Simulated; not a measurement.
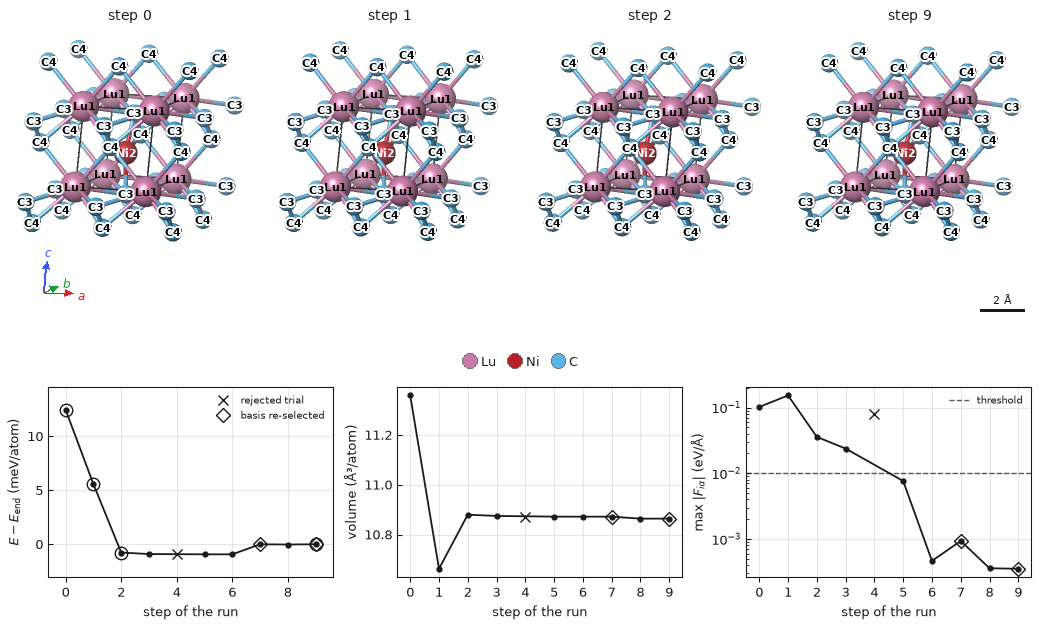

Frames of a relaxation of crystalline LuNiC$_{2}$ (set up in Amm2), marked on the history of the run. Style: ball-and-stick. Shown: the cell of the calculation, slightly off an axis.

The run lets cell and atoms move.

These are results of Kohn-Sham DFT of a periodic cell, LDA, built-in PAW, not measurements.

The input:
```yaml
crystal:
  lattice:
    - [3.44770319, 0.0, 0.0]
    - [0.0, 2.22836484, 2.95699915]
    - [0.0, -2.22836484, 2.95699915]
  atoms:
    - { symbol: Lu, position: [0.0, 0.99823287, 0.99823287] }
    - { symbol: Ni, position: [0.5, 0.38890523, 0.38890523], spin: 1.0 }
    - { symbol: C, position: [0.5, 0.54479085, 0.85307206] }
    - { symbol: C, position: [0.5, 0.85307206, 0.54479085] }
hamiltonian:
  xc: lda
  pseudopotentials: { kind: paw }
magnetization:
  spin_polarized: true
kpoints:
  mp_grid: { grid: [8, 8, 8] }
scf:
  occupations: { method: fermi_dirac, width: 0.05 }
output:
  forces: true
  stress: true
relax:
  f_tol: 0.01
  max_steps: 40
  cell: { stress_tol: 0.05 }
```

Run as
```bash
dft run input.yaml --threads 2 --pin off --max-ram 5632MiB --backend cpu --events-out ev --progress --plain --runs-dir out
```

Question: Describe the path.

Answer: After 6 accepted moves (9 points after the start) the energy has fallen by 12.4 meV per atom. The largest force component goes from 0.1 to 0.00035 eV/Å. The pressure goes from −8.03 to 0.01 GPa. The line search rejected the trial step at point 4 of the run, counted from 0. The SCF was repeated twice at an unchanged geometry on a basis and grid sized afresh for the cell, which shifted the energy by 0.9 meV per atom at most. The atoms keep their places relative to the cell (all moves are under 0.005 Å). Cell: a 3.448 → 3.378 Å (−2.0 %), b = c 3.703 → 3.655 Å (−1.3 %), α 74.0° → 74.4°. Volume −4.4 %. Near-neighbour distances that change, for instance: Lu1–Lu1 3.448 → 3.378 Å, Lu1–Ni2 2.883 → 2.829 Å, Lu1–C3 2.565 → 2.522 Å, Lu1–C3 (another image) 2.599 → 2.558 Å. The space group stays Amm2 (No. 38). The program noted that the starting moments weren't kept. Energy changes below include the shifts from bases selected anew. From step 0 to 1: volume −6.1 %, energy −6.9 meV per atom. From step 1 to 2: volume +2.0 %, energy −6.3 meV per atom. From step 2 to 9: volume −0.1 %, energy +0.8 meV per atom.

```json
{"step": "0", "E − E(0), meV/atom": "0.00", "largest force component, eV/Å": "0.1020", "pressure, GPa": "-8.03", "volume, Å³/atom": "11.359", "note": ""}
{"step": "1", "E − E(0), meV/atom": "-6.88", "largest force component, eV/Å": "0.1528", "pressure, GPa": "1.92", "volume, Å³/atom": "10.663", "note": ""}
{"step": "2", "E − E(0), meV/atom": "-13.21", "largest force component, eV/Å": "0.0357", "pressure, GPa": "0.15", "volume, Å³/atom": "10.880", "note": ""}
{"step": "3", "E − E(0), meV/atom": "-13.35", "largest force component, eV/Å": "0.0238", "pressure, GPa": "-0.04", "volume, Å³/atom": "10.875", "note": ""}
{"step": "4", "E − E(0), meV/atom": "-13.36", "largest force component, eV/Å": "0.0803", "pressure, GPa": "-0.09", "volume, Å³/atom": "10.871", "note": "rejected"}
{"step": "5", "E − E(0), meV/atom": "-13.38", "largest force component, eV/Å": "0.0076", "pressure, GPa": "-0.01", "volume, Å³/atom": "10.872", "note": ""}
{"step": "6", "E − E(0), meV/atom": "-13.38", "largest force component, eV/Å": "0.0005", "pressure, GPa": "0.00", "volume, Å³/atom": "10.872", "note": ""}
{"step": "7", "E − E(0), meV/atom": "-12.45", "largest force component, eV/Å": "0.0009", "pressure, GPa": "-0.11", "volume, Å³/atom": "10.872", "note": "same geometry, new basis"}
{"step": "8", "E − E(0), meV/atom": "-12.47", "largest force component, eV/Å": "0.0004", "pressure, GPa": "0.01", "volume, Å³/atom": "10.864", "note": ""}
{"step": "9", "E − E(0), meV/atom": "-12.45", "largest force component, eV/Å": "0.0004", "pressure, GPa": "0.01", "volume, Å³/atom": "10.864", "note": "same geometry, new basis"}
```

The LDA cell relaxation behind this (4 atoms in its input) took 3.6 min (wall time) on 2 threads of Arm Neoverse V1, with a peak memory of 0.58 GiB. The host was shared, so the time is rough. The program was a development build.
